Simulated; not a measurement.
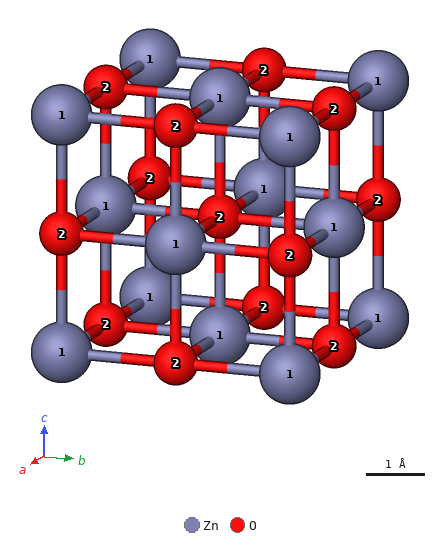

*The structure as given in the input (ball-and-stick view of the cell 4 times as large as that of the calculation, set on its symmetry axes, seen slightly off an axis; atoms are numbered from 1 in the order of the input).*

Near neighbours in the crystal (not all of them lie inside the picture): Zn has 6 O at 2.13 Å; O has 6 Zn at 2.13 Å.

ZnO: geometry relaxation

The run: geometry relaxation of ZnO (Fm-3m, 2 atoms in the cell). Method and program: DFT r2SCAN, scalar-relativistic, plane waves, PAW, no spin polarisation.

The structure derives from a Materials Project entry. Figures and captions count atoms from 1; the log counts them from 0 in places.

The program's output
```
Engine: dft, x86_64-unknown-linux-gnu
Pseudopotentials: kind: paw
Pseudopotential: Zn, paw, valence charge 12, recommended cutoff 500 eV (meta_gga), Zn.paw
Pseudopotential: O, paw, valence charge 6, recommended cutoff 500 eV (meta_gga), O.paw
Functional definition: r2SCAN
  parameter k0 = 0.174
  parameter k1 = 0.065
  parameter a1 = 4.9479
  exchange = r2scan_x(k0 = k0, k1 = k1, a1 = a1)
  correlation = r2scan_c
Crystal: 2 atoms, lattice volume = 19.395 Å³
Basis set: ecut = 500 eV, 531 PW (Γ), exchange–correlation on 96×96×96 points (64 copies of the dense FFT grid, shifted against one another)
Bands: 13, of which v1, the nominal top of the filled ones, is band 9 counted from 1 (8 counted from 0)
Symmetry: 48 space group operations
Space group: Fm-3m (ITA 225), of the structure as read, at distance tolerance 2.7e-5 Å
k-points: 72 of 1728
Non-local potential: Zn, projectors of the file, l = 0: 2, l = 1: 2, l = 2: 3, l = 3: 1
Non-local potential: O, projectors of the file, l = 0: 2, l = 1: 2, l = 2: 1
PAW form: soft (Blöchl's): semilocal exchange-correlation on the pseudo side does not see the compensation charge
PAW frozen core: Zn, regenerated for the run's functional (the file was generated under x = pbe(κ = 0.804, μ = 0.2195149727645171), c = pbe(β = 0.06672455060314922))
PAW frozen core: O, regenerated for the run's functional (the file was generated under x = pbe(κ = 0.804, μ = 0.2195149727645171), c = pbe(β = 0.06672455060314922))
PAW one-centre angular grid: Zn, 590 points (default); XC on 261 of its mesh's 2673 points in the sphere
PAW one-centre angular grid: O, 302 points (default); XC on 160 Gauss nodes
Initial density: superposition of atomic densities (neutral atoms: chi_scale 0, normalization atom), corrected by the library's trained network
Initial wavefunctions: pseudopotential atomic-orbital guess
Functional: x = r2scan, c = r2scan; τ floored in thin density (d = 2e-4 eV/Å³)
SCF iter   1: F=—  HF=-3894.709989 eV  |F-HF|=—  |Δ(HF+E_count)|=         —  Δρ=2.37e-2  dr2=5.23e-2  dr2_τ=4.83e-2  ethr=1.77e-3  ⟨swp⟩=5.1  Hψ=5282  notcnv=0
preconditioner: auto → none  [insulator: Δε(μ)=1.659 eV  Ē_g=17.279 eV  σ=0.020 eV  W_gap=1.00  n_scr=8 (ndim 8)  ℏωp=35.8 eV  f_vac=0.000  D(μ)=0.00/eV (n_scr^D=0)  ε∞_Penn≈5.3]
SCF iter   2: F=—  HF=-3894.721962 eV  |F-HF|=—  |Δ(HF+E_count)|=   1.20e-2  Δρ=4.44e-3  dr2=2.59e-3  dr2_τ=4.40e-4  ethr=2.90e-4  ⟨swp⟩=2.6  Hψ=2414  notcnv=0
SCF iter   3: F=—  HF=-3894.720429 eV  |F-HF|=—  |Δ(HF+E_count)|=   1.53e-3  Δρ=4.77e-3  dr2=1.62e-3  dr2_τ=1.23e-4  ethr=1.44e-5  ⟨swp⟩=2.4  Hψ=1846  notcnv=0
SCF iter   4: F=—  HF=-3894.720521 eV  |F-HF|=—  |Δ(HF+E_count)|=   9.23e-5  Δρ=2.20e-3  dr2=8.15e-4  dr2_τ=7.97e-5  ethr=8.99e-6  ⟨swp⟩=2.9  Hψ=1880  notcnv=0
SCF iter   5: F=—  HF=-3894.720333 eV  |F-HF|=—  |Δ(HF+E_count)|=   1.88e-4  Δρ=1.34e-4  dr2=1.27e-6  dr2_τ=6.22e-7  ethr=4.53e-6  ⟨swp⟩=2.2  Hψ=1454  notcnv=0
SCF iter   6: F=—  HF=-3894.720332 eV  |F-HF|=—  |Δ(HF+E_count)|=   3.90e-7  Δρ=4.05e-5  dr2=1.46e-7  dr2_τ=9.60e-9  ethr=5.56e-10  ⟨swp⟩=6.4  Hψ=4975  notcnv=0
SCF iter   7: F=-3894.720332 eV  HF=-3894.720332 eV  |F-HF|=2.51e-10  |Δ(HF+E_count)|=   1.81e-8  Δρ=1.83e-6  dr2=2.55e-10  dr2_τ=8.00e-11  ethr=5.56e-10  ⟨swp⟩=4.3  Hψ=3307  notcnv=0
SCF 1 converged in 7 iterations: F = -3894.720332 eV  dr2 = 2.55e-10
  greatest PAW one-centre occupation: 0.992 electrons in one spin orbital (limit 2), on the Zn atom at site 0 (counted from 0), in its partial waves of l = 2
relax step   1: F+E_penalty+E_count = -3894.72033228 eV  Δ(F+E_penalty+E_count) = +0.000e0 eV  max|allowed force component| = 6.442e-29 eV/Å  Δτ_max = 0.0000 Å  P = +0.344 GPa  Ω = 19.395 Å³  (7 SCF iters, dr2 threshold 1.00e-7 eV, accepted)
Crystal: 2 atoms, lattice volume = 19.415 Å³
Initial density: handed on by an earlier stage of this run
Initial wavefunctions: those handed on with the density
iter 1 solved again at ethr=1.37e-8 eV; its pass at ethr=3.10e-3 eV (dr2=2.47e-6 eV) is discarded
SCF iter   1: F=—  HF=-3894.720338 eV  |F-HF|=—  |Δ(HF+E_count)|=         —  Δρ=1.23e-4  dr2=2.25e-6  dr2_τ=7.34e-6  ethr=1.37e-8  ⟨swp⟩=2.1  Hψ=6447  notcnv=0
preconditioner: auto → none  [insulator: Δε(μ)=1.570 eV  Ē_g=17.077 eV  σ=0.020 eV  W_gap=1.00  n_scr=8 (ndim 8)  ℏωp=35.8 eV  f_vac=0.000  D(μ)=0.00/eV (n_scr^D=0)  ε∞_Penn≈5.4]
SCF iter   2: F=—  HF=-3894.720346 eV  |F-HF|=—  |Δ(HF+E_count)|=   8.12e-6  Δρ=6.15e-5  dr2=5.31e-7  dr2_τ=3.14e-8  ethr=1.25e-8  ⟨swp⟩=2.0  Hψ=1584  notcnv=0
SCF iter   3: F=-3894.720346 eV  HF=-3894.720346 eV  |F-HF|=2.22e-8  |Δ(HF+E_count)|=   1.59e-7  Δρ=2.29e-5  dr2=6.75e-8  dr2_τ=1.50e-8  ethr=1.11e-9  ⟨swp⟩=5.9  Hψ=4992  notcnv=0
SCF 2 converged in 3 iterations: F = -3894.720346 eV  dr2 = 6.75e-8
relax step   2: F+E_penalty+E_count = -3894.72034587 eV  Δ(F+E_penalty+E_count) = -1.359e-5 eV  max|allowed force component| = 6.705e-30 eV/Å  Δτ_max = 0.0000 Å  P = +0.143 GPa  Ω = 19.415 Å³  energy of the carried Pulay correction = -1.687e-5 eV  (3 SCF iters, dr2 threshold 2.00e-7 eV, accepted)
Crystal: 2 atoms, lattice volume = 19.430 Å³
iter 1 solved again at ethr=9.47e-9 eV; its pass at ethr=3.10e-3 eV (dr2=1.71e-6 eV) is discarded
SCF iter   1: F=—  HF=-3894.720336 eV  |F-HF|=—  |Δ(HF+E_count)|=         —  Δρ=9.91e-5  dr2=1.58e-6  dr2_τ=3.54e-6  ethr=9.47e-9  ⟨swp⟩=2.1  Hψ=6424  notcnv=0
preconditioner: auto → none  [insulator: Δε(μ)=1.567 eV  Ē_g=17.071 eV  σ=0.020 eV  W_gap=1.00  n_scr=8 (ndim 8)  ℏωp=35.7 eV  f_vac=0.000  D(μ)=0.00/eV (n_scr^D=0)  ε∞_Penn≈5.4]
SCF iter   2: F=—  HF=-3894.720341 eV  |F-HF|=—  |Δ(HF+E_count)|=   4.41e-6  Δρ=5.46e-5  dr2=4.08e-7  dr2_τ=2.58e-8  ethr=8.80e-9  ⟨swp⟩=2.0  Hψ=1587  notcnv=0
SCF iter   3: F=—  HF=-3894.720340 eV  |F-HF|=—  |Δ(HF+E_count)|=   1.10e-7  Δρ=2.13e-5  dr2=5.26e-8  dr2_τ=1.03e-8  ethr=2.27e-9  ⟨swp⟩=2.0  Hψ=1474  notcnv=0
SCF iter   4: F=-3894.720340 eV  HF=-3894.720340 eV  |F-HF|=3.18e-9  |Δ(HF+E_count)|=   9.33e-9  Δρ=7.67e-6  dr2=6.11e-9  dr2_τ=5.73e-10  ethr=2.85e-10  ⟨swp⟩=4.2  Hψ=3163  notcnv=0
SCF 3 converged in 4 iterations: F = -3894.720340 eV  dr2 = 6.11e-9
relax step   3: F+E_penalty+E_count = -3894.72034043 eV  Δ(F+E_penalty+E_count) = +5.442e-6 eV  max|allowed force component| = 2.104e-29 eV/Å  Δτ_max = 0.0000 Å  P = +0.003 GPa  Ω = 19.430 Å³  energy of the carried Pulay correction = -2.890e-5 eV  (4 SCF iters, dr2 threshold 5.14e-8 eV, accepted)
Initial wavefunctions: pseudopotential atomic-orbital guess (no wavefunctions were taken with the density)
iter 1 solved again at ethr=2.73e-8 eV; its pass at ethr=3.10e-3 eV (dr2=4.92e-6 eV) is discarded
SCF iter   1: F=—  HF=-3894.720368 eV  |F-HF|=—  |Δ(HF+E_count)|=         —  Δρ=9.22e-6  dr2=5.90e-9  dr2_τ=3.68e-9  ethr=2.73e-8  ⟨swp⟩=3.3  Hψ=8235  notcnv=0
preconditioner: auto → none  [insulator: Δε(μ)=1.567 eV  Ē_g=17.072 eV  σ=0.020 eV  W_gap=1.00  n_scr=8 (ndim 8)  ℏωp=35.7 eV  f_vac=0.000  D(μ)=0.00/eV (n_scr^D=0)  ε∞_Penn≈5.4]
SCF iter   2: F=—  HF=-3894.720367 eV  |F-HF|=—  |Δ(HF+E_count)|=   3.77e-7  Δρ=6.97e-6  dr2=2.49e-9  dr2_τ=4.08e-10  ethr=3.28e-11  ⟨swp⟩=2.1  Hψ=1586  notcnv=0
SCF iter   3: F=—  HF=-3894.720367 eV  |F-HF|=—  |Δ(HF+E_count)|=   2.47e-9  Δρ=1.70e-6  dr2=2.48e-10  dr2_τ=5.91e-11  ethr=1.39e-11  ⟨swp⟩=2.1  Hψ=1508  notcnv=0
SCF iter   4: F=—  HF=-3894.720367 eV  |F-HF|=—  |Δ(HF+E_count)|=  1.33e-10  Δρ=9.06e-7  dr2=1.20e-10  dr2_τ=1.82e-11  ethr=1.38e-12  ⟨swp⟩=2.0  Hψ=1516  notcnv=0
SCF iter   5: F=-3894.720367 eV  HF=-3894.720367 eV  |F-HF|=9.09e-13  |Δ(HF+E_count)|=  3.59e-11  Δρ=1.72e-7  dr2=4.29e-12  dr2_τ=6.47e-13  ethr=1.00e-12  ⟨swp⟩=4.3  Hψ=4416  notcnv=0
SCF 4 converged in 5 iterations: F = -3894.720367 eV  dr2 = 4.29e-12
relax step   4: F+E_penalty+E_count = -3894.72036725 eV  Δ(F+E_penalty+E_count) = -2.682e-5 eV  max|allowed force component| = 3.458e-29 eV/Å  Δτ_max = 0.0000 Å  P = +0.003 GPa  Ω = 19.430 Å³  stress off target by 2.83e-3 GPa  SCF on the basis re-selected at this cell (its energy is not comparable with the rows above)  (5 SCF iters)
```

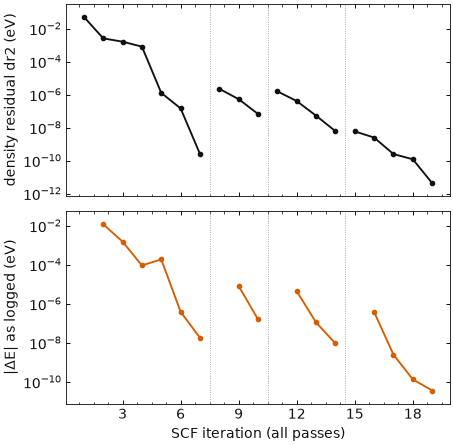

*Convergence of the self-consistent field: density residual dr2 and size of the energy change against the SCF iteration. The dotted lines part the SCF passes of the relaxation: geometry steps, rejected trials and re-solves on a re-selected basis.*

The passes take 7, 3, 4 and 5 iterations.

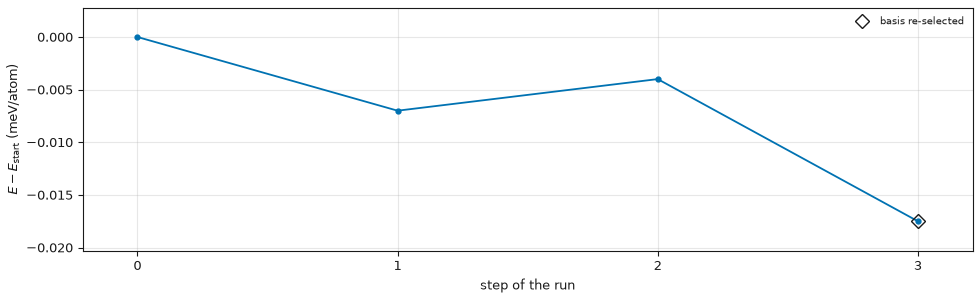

*Progress of the relaxation, step by step (the first geometry is step 0 here and step 1 in the log).*

The energy falls by next to nothing (0.0 meV per atom) in 2 geometry steps. All forces vanish by symmetry, so only the cell relaxes. The pressure goes from 0.34 to 0.00 GPa. No atom moves by more than 0.005 Å relative to the cell. A last SCF at the same geometry on a re-selected plane-wave basis shifts the energy by next to nothing (0.0 meV per atom).

```
basis re-selected at this cell: Δ(F+E_penalty+E_count) = -2.682e-5 eV, ΔP = +0.000 GPa vs the last step (what re-selecting the basis moved, of the pressure what is left beyond the Pulay correction that the steps carried, after the strain that the cell walked since its last selection, with what the two solves' SCF thresholds leave and, on support functions, any second-order correction that the steps lacked; it is no measure of the basis error at this ecutwfc). This SCF's stress stands 2.83e-3 GPa from its target on what of the cell is left free (relax.cell.stress_tol is 5.00e-2 GPa) and its largest allowed force component is 3.46e-29 eV/Å (relax.f_tol is 5.00e-3 eV/Å): within both
SCF converged after 5 iterations
Free energy (F): -3894.720367 eV
Harris-Foulkes:  -3894.720367 eV  (|F-HF|=9.09e-13)
Internal energy: -3894.720367 eV  (E = F + TS)
E sigma→0 (E₀):  -3894.720367 eV
Fermi energy:    10.598012 eV
--- Per-component energies (eV) ---
  E_band       = 73.597034
  E_kinetic    = 307.408302
  E_local      = -1709.871816  (includes V_loc(G=0)·N_el)
  E_nonlocal   = 673.509661
  E_hartree    = 705.126112
  E_xc         = -196.560363
  E_vxc        = -157.888521  (∫ρ·V_xc dr)
  E_paw        = -2017.031828  (= ΣΔE_a)
  E_vpaw       = -459.186271  (= ΣTr[D̂ρ^β])
  E_aug_tail   = 0.001115  (compensation charges beyond the density's cutoff)
  E_vtau       = 9.372398  (kinetic-family band-sum trace: ∫τ·v_τ [+ j·A + Jᵃ·Aᵃ] dr)
  E_ewald      = -1657.086990
  E_core_change = -0.214560  (= ΣΔE_core)
  E_smearing   = -0.000000  (= −TS)
  E_closure    = 0.000000  (closes the sum)
  Σ components = -3894.720367   (vs F -3894.720367, Δ=0.00e0)
--- Forces (eV/Å), atoms counted from 1 ---
  atom   1  Zn    -0.00000000     0.00000000    -0.00000000
  atom   2  O      0.00000000    -0.00000000     0.00000000
  max |Σ_I F_I| component: 5.71e-29 eV/Å
--- Stress (GPa, compression-positive) ---
        0.002830       0.000000       0.000000
        0.000000       0.002830       0.000000
        0.000000       0.000000       0.002830
  P = ⅓ Tr σ = 0.0028 GPa (0.028 kbar)
--- Band table (eV; the first three rows and the last of 72) ---
  k-point 0: bands = ["-9.7758", "4.8634", "4.8634", "4.8634", "5.0634", "5.0634", "8.3759", "8.3759", "8.3759", "11.3814", "28.6369", "28.6369", "28.6369"]
  k-point 1: bands = ["-9.7005", "4.8094", "4.8568", "4.8568", "4.9871", "4.9871", "7.7983", "8.4972", "8.4972", "12.0366", "26.3131", "28.2344", "28.2344"]
  k-point 2: bands = ["-9.4871", "4.5693", "4.6558", "4.6558", "4.9936", "4.9936", "6.8673", "8.7991", "8.7991", "13.2678", "24.0075", "27.0534", "27.0534"]
  k-point 71: bands = ["-8.2498", "4.0319", "4.1522", "4.1522", "5.3877", "5.5862", "6.3115", "6.3115", "7.7174", "17.5327", "21.2299", "21.2299", "22.9189"]
--- Relaxed structure (3 steps of the walk, 3 accepted, 1 SCFs on fresh bases) ---
  F+E_penalty+E_count = -3894.72036725 eV   max|allowed force component| = 3.458e-29 eV/Å   (the final SCF, on the basis selected at the relaxed cell)
  cell:  # Å, volume = 19.4296 Å³
    - [4.649526980017226e-34, 2.1337570810513813, 2.1337570810513813]
    - [2.1337570810513813, 4.394758378372447e-34, 2.1337570810513813]
    - [2.1337570810513813, 2.1337570810513813, 4.0126054759052775e-34]
  atoms:
    - { symbol: Zn, position: [-6.350142385883301e-36, 3.76304733980099e-36, 4.586213945369775e-36] }
    - { symbol: O, position: [0.49999999999999994, 0.49999999999999994, 0.49999999999999994] }
```

Trajectory as extended XYZ (Å, eV, eV/Å), 4 frames, from step=1 to step=4
```
2
Lattice="0.0000 2.1325 2.1325 2.1325 0.0000 2.1325 2.1325 2.1325 0.0000" Properties=species:S:1:pos:R:3:forces:R:3 step=1 energy=-3894.72033 pressure_GPa=0.34
Zn    0.0000    0.0000    0.0000    0.0000   0.0000   0.0000
O     2.1325    2.1325    2.1325    0.0000   0.0000   0.0000
2
Lattice="0.0000 2.1332 2.1332 2.1332 0.0000 2.1332 2.1332 2.1332 0.0000" Properties=species:S:1:pos:R:3:forces:R:3 step=2 energy=-3894.72035 pressure_GPa=0.14
Zn    0.0000    0.0000    0.0000    0.0000   0.0000   0.0000
O     2.1332    2.1332    2.1332    0.0000   0.0000   0.0000
2
Lattice="0.0000 2.1338 2.1338 2.1338 0.0000 2.1338 2.1338 2.1338 0.0000" Properties=species:S:1:pos:R:3:forces:R:3 step=3 energy=-3894.72034 pressure_GPa=0.00
Zn    0.0000    0.0000    0.0000    0.0000   0.0000   0.0000
O     2.1338    2.1338    2.1338    0.0000   0.0000   0.0000
2
Lattice="0.0000 2.1338 2.1338 2.1338 0.0000 2.1338 2.1338 2.1338 0.0000" Properties=species:S:1:pos:R:3:forces:R:3 step=4 energy=-3894.72037 pressure_GPa=0.00
Zn    0.0000    0.0000    0.0000    0.0000   0.0000   0.0000
O     2.1338    2.1338    2.1338    0.0000   0.0000   0.0000
```

The run was set up as follows.

Input file
```yaml
crystal:
  lattice:
    - [0.0, 2.1325025643, 2.1325025643]
    - [2.1325025643, 0.0, 2.1325025643]
    - [2.1325025643, 2.1325025643, 0.0]
  atoms:
    - { symbol: Zn, position: [0.0, 0.0, 0.0] }
    - { symbol: O, position: [0.5, 0.5, 0.5] }
basis:
  ecutwfc: 500
kpoints:
  mp_grid: { grid: [12, 12, 12] }
hamiltonian:
  xc: r2scan
scf:
  occupations: { method: gaussian, width: 0.02 }
output:
  forces: true
  stress: true
  eigenvalues: true
relax:
  adjacent_minimum: "off"
  f_tol: 0.005
  max_steps: 80
  cell: { stress_tol: 0.05 }
```

Launch command:
```bash
dft run input.yaml --threads 1 --pin off --max-ram 2560MiB --backend cpu --events-out ev --progress --plain --runs-dir out
```

Summary

| quantity | value |
| --- | --- |
| outcome | converged |
| space group (tolerance 0.01 Å) | Fm-3m (225) |
| electrons treated | 18 |
| free energy | −3894.7204 eV |
| Fermi energy | 10.598 eV |
| gap on the k-point mesh | 1.57 eV |
| pressure | 0.00 GPa |
| final volume | 19.43 Å³ |
| largest force (length of the vector) at the end | under 0.001 eV/Å |
| final cell | a = 3.018 Å, b = 3.018 Å, c = 3.018 Å, α = 60.00°, β = 60.00°, γ = 60.00° |
| hardware | 1 thread of AMD EPYC (Zen 5), 64 GiB of memory available, shared host |
| wall time | 4.5 s |
| peak memory | 0.42 GiB |
